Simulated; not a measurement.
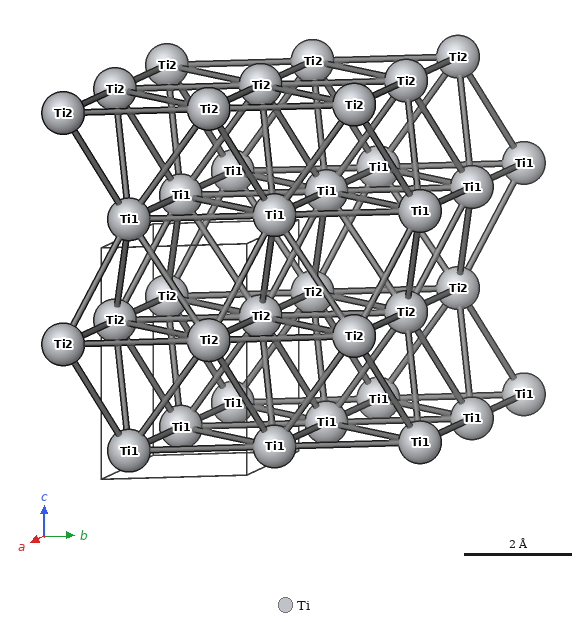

**Figure 1.** The structure of run 1 (ball-and-stick view of the cell of the calculation, repeated 3 × 3 × 2, seen slightly off an axis; atoms are numbered from 1 in the order of the input). Near neighbours in the crystal (not all of them lie inside the picture): Ti has 12 Ti at 2.74 to 2.78 Å.

## Ti: a failed or faulty run and its cure

System: Ti (P6₃/mmc, 2 atoms in the cell).
Method of run 1: DFT, PBEsol, plane waves, PAW.

The structure derives from an entry of the Crystallography Open Database. Text and figures count atoms from 1; the logs count them from 0 in places.

## Input, run 1
```yaml
crystal:
  lattice:
    - [2.7803277337, 0.0, 0.0]
    - [-1.3901638668, 2.4078344483, 0.0]
    - [0.0, 0.0, 4.4291782023]
  atoms:
    - { symbol: Ti, position: [0.3333333333, 0.6666666667, 0.25] }
    - { symbol: Ti, position: [0.6666666667, 0.3333333333, 0.75] }
basis:
  ecutwfc: 420
kpoints:
  mp_grid: { grid: [18, 18, 10] }
hamiltonian:
  xc: pbesol
scf:
  occupations: { method: fermi_dirac, width: 0.15 }
  mixing_beta: 60
  max_iter: 60
output:
  forces: true
  eigenvalues: true
  stress: true
relax:
  adjacent_minimum: "off"
  f_tol: 0.001
  max_steps: 60
  cell: { stress_tol: 0.02, p_target: 35.0 }
```

Command:
```bash
dft run input.yaml --threads 1 --pin off --max-ram 3072MiB --backend cpu --events-out ev --progress --plain --runs-dir out
```

Hardware: 1 thread of Intel Xeon (Granite Rapids), 192 GiB of memory available, shared host.

## Output (run 1)
```
Error: YAML parse error: error: line 17 column 3: unknown field `mixing_beta`, expected one of max_iter, algorithm, n_extra_bands, self_checks, convergence, lower_state_search, omitted_lower_state_checks, lower_solution_reach, mixing, occupations, eigensolver, initial_density, exx
  --> <input>:17:3
   |
15 | scf:
16 |   occupations: { method: fermi_dirac, width: 0.15 }
17 |   mixing_beta: 60
   |   ^ unknown field `mixing_beta`, expected one of max_iter, algorithm, n_extra_bands, self_checks, convergence, lower_state_search, omitted_lower_state_checks, lower_solution_reach, mixing, occupations, eigensolver, initial_density, exx
18 |   max_iter: 60
19 | output:
   |
```

### What went wrong, and how is the input to be mended?

A setting was made wrong on purpose: a keyword of another program (`scf.mixing_beta`). The program refused the input: “YAML parse error: error: line 17 column 3: unknown field `mixing_beta`, expected one of max_iter, algorithm, n_extra_bands, self_checks, convergence, lower_state_search, omitted_lower_state_checks, lower_solution_reach, mixing, occupations, eigensolver, initial_density, exx --> <input>:17:3 | 15 | scf: 16 | …” Results are sensitive to the k-point mesh.

A run of the same system that converges differs from this input as follows (lines with − go, lines with + come):
```diff
-  mixing_beta: 60
-  max_iter: 60
```

## Output, shortened to warnings, some set-up lines, iterations and results (run 2)
```
Basis set: ecut = 420 eV, 579 PW (Γ), exchange–correlation on 40×40×60 points (8 copies of the dense FFT grid, shifted against one another)
Symmetry: 24 space group operations
k-points: 222 of 3240
Initial density: superposition of atomic densities (neutral atoms: chi_scale 0, normalization atom), corrected by the library's trained network
[...]
SCF iter   1: F=—  HF=-4947.680349 eV  |F-HF|=—  |Δ(HF+E_count)|=         —  Δρ=7.45e-3  dr2=1.26e-2  ethr=1.77e-3  ⟨swp⟩=4.5  Hψ=32636  notcnv=0
SCF iter   2: F=—  HF=-4947.676998 eV  |F-HF|=—  |Δ(HF+E_count)|=   3.35e-3  Δρ=3.98e-3  dr2=3.87e-3  ethr=5.27e-5  ⟨swp⟩=1.0  Hψ=6216  notcnv=0
SCF iter   3: F=—  HF=-4947.675823 eV  |F-HF|=—  |Δ(HF+E_count)|=   1.18e-3  Δρ=1.72e-4  dr2=4.67e-6  ethr=1.61e-5  ⟨swp⟩=2.9  Hψ=7662  notcnv=0
SCF iter   4: F=—  HF=-4947.675816 eV  |F-HF|=—  |Δ(HF+E_count)|=   6.42e-6  Δρ=3.65e-5  dr2=2.16e-7  ethr=1.95e-8  ⟨swp⟩=2.2  Hψ=7457  notcnv=0
SCF iter   5: F=-4947.675816 eV  HF=-4947.675816 eV  |F-HF|=1.18e-8  |Δ(HF+E_count)|=   4.02e-8  Δρ=7.58e-6  dr2=7.44e-9  ethr=8.98e-10  ⟨swp⟩=2.9  Hψ=7485  notcnv=0
[... 72 lines ...]
SCF iter   5: F=-4947.280419 eV  HF=-4947.280419 eV  |F-HF|=2.73e-12  |Δ(HF+E_count)|=  1.82e-12  Δρ=4.52e-8  dr2=1.55e-13  ethr=1.00e-12  ⟨swp⟩=1.0  Hψ=4440  notcnv=0
SCF iter   6: F=-4947.280419 eV  HF=-4947.280419 eV  |F-HF|=0.00e0  |Δ(HF+E_count)|=  2.73e-12  Δρ=2.36e-8  dr2=4.32e-14  ethr=1.00e-12  ⟨swp⟩=1.0  Hψ=4440  notcnv=0
SCF iter   7: F=-4947.280419 eV  HF=-4947.280419 eV  |F-HF|=0.00e0  |Δ(HF+E_count)|=  9.09e-13  Δρ=1.15e-8  dr2=1.01e-14  ethr=1.00e-12  ⟨swp⟩=2.0  Hψ=12052  notcnv=0
SCF 10 converged in 7 iterations: F = -4947.280419 eV  dr2 = 1.01e-14
relax step  10: F+E_penalty+E_count = -4947.28041879 eV  Δ(F+E_penalty+E_count) = -1.916e-7 eV  max|allowed force component| = 1.110e-16 eV/Å  Δτ_max = 0.0000 Å  P = +35.000 …
basis re-selected at this cell: Δ(F+E_penalty+E_count) = -1.916e-7 eV, ΔP = +0.000 GPa vs the last step (what re-selecting the basis moved, of the pressure what is left beyond the Pulay correction that the steps carried, after the strain that the cell walked since its last selection, with what the …
SCF converged after 7 iterations
Free energy (F): -4947.280419 eV
Harris-Foulkes:  -4947.280419 eV  (|F-HF|=0.00e0)
Internal energy: -4947.133677 eV  (E = F + TS)
E sigma→0 (E₀):  -4947.207048 eV
Entropy (-TS):   -0.146742 eV (-73.371 meV/atom)
Fermi energy:    17.469478 eV
--- Per-component energies (eV) ---
  E_band       = -207.469629
  E_kinetic    = 559.418358
  E_local      = -1354.458671  (includes V_loc(G=0)·N_el)
  E_nonlocal   = 20.796842
  E_hartree    = 580.584281
  E_xc         = -197.885898
  E_vxc        = -249.010016  (∫ρ·V_xc dr)
  E_paw        = -2047.655460  (= ΣΔE_a)
  E_vpaw       = -345.384920  (= ΣTr[D̂ρ^β])
  E_aug_tail   = 0.000219  (compensation charges beyond the density's cutoff)
  E_ewald      = -2508.212116
  E_core_change = 0.278769  (= ΣΔE_core)
  E_smearing   = -0.146742  (= −TS)
  E_closure    = 0.000000  (closes the sum)
  Σ components = -4947.280419   (vs F -4947.280419, Δ=0.00e0)
--- Forces (eV/Å), atoms counted from 1 ---
  atom   1  Ti     0.00000000     0.00000000     0.00000000
  atom   2  Ti     0.00000000    -0.00000000    -0.00000000
  max |Σ_I F_I| component: 7.40e-17 eV/Å
--- Stress (GPa, compression-positive) ---
       34.999982      -0.000000       0.000000
       -0.000000      34.999982       0.000000
        0.000000       0.000000      34.999955
  P = ⅓ Tr σ = 35.0000 GPa (350.000 kbar)
--- Relaxed structure (8 steps of the walk, 8 accepted, 2 SCFs on fresh bases) ---
  F+E_penalty+E_count = -4947.28041879 eV   max|allowed force component| = 1.110e-16 eV/Å   (the final SCF, on the basis selected at the relaxed cell)
  cell:  # Å, volume = 27.2195 Å³
    - [2.6958619967120323, -2.7990519219041017e-11, 0.0]
    - [-1.3479309983317755, 2.3346849742636557, 0.0]
    - [0.0, 0.0, 4.324681649348683]
  atoms:
    - { symbol: Ti, position: [0.33333333333333326, 0.6666666666666666, 0.25] }
    - { symbol: Ti, position: [0.6666666666666665, 0.3333333333333333, 0.7499999999999999] }
```

## The two runs side by side

| quantity | run 1 | run 2 |
| --- | --- | --- |
| outcome | refused | converged |
| free energy per atom (eV) | – | −2473.6402 |
| gap on the mesh (eV) | – | 0.00 |
| pressure (GPa) | – | 35.00 |
| volume per atom (Å³) | – | 13.61 |
| largest force (eV/Å) | – | 0.000 |
| SCF iterations | – | 62 |
| irreducible k-points | – | 222 |

Notes on run 2: Results are sensitive to the k-point mesh. The cell was relaxed to the target pressure of the input; what is minimised is then the enthalpy E + pV.
